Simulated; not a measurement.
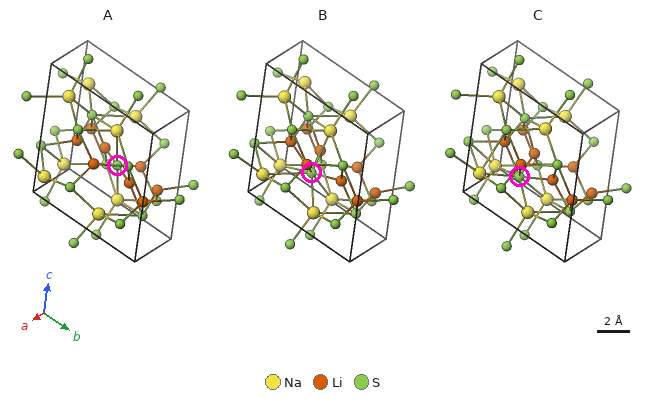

3 geometries from a converged minimum-energy path of a defect cell of composition Na8Li8S7 (cell charge +2) with an S vacancy (23 atoms in the cell), shuffled. A ball-and-stick model of the simulation cell (origin moved), seen slightly off an axis. The moving atom is ringed, with any periodic copies. Bonds to atoms that aren't drawn are left out.

These are results of DFT PBEsol, scalar-relativistic, plane waves, PAW, not measurements. Run with plane-wave cutoff 420 eV; k-point mesh 4 × 4 × 4; Gaussian smearing 0.05 eV; 5 movable images; climbing image; force threshold 0.05 eV/Å; iteration limit 60.

**Which of them lies highest in energy?**

A. In order along the path, whose images run from 0 to 6: C (image 0, 0.00 eV), B (image 1, +0.29 eV), A (image 3, +1.45 eV). It is a vacancy jump: a nearby atom moves into the empty site and leaves its own site empty. An S atom travels furthest, 3.92 Å from end to end, along [0 1 1], on a path that bends up to 0.12 Å away from the straight line. At the highest image its nearest neighbour (Li) is 2.12 Å away, against 2.34 Å at the start, and the surrounding atoms stand up to 0.52 Å off the mean of their end positions.

Limits of the set-up: the periodic images lie only 8.0 Å apart, so the values are limited by the cell's size; the cell is charged, on a uniform background, and energies carry no finite-size correction.

Cost: 14 min on 4 threads of Intel(R) Xeon(R) Platinum 8175M CPU @ 2.50GHz (Skylake/Cascade Lake), on a shared host, peak memory 4.6 GiB.
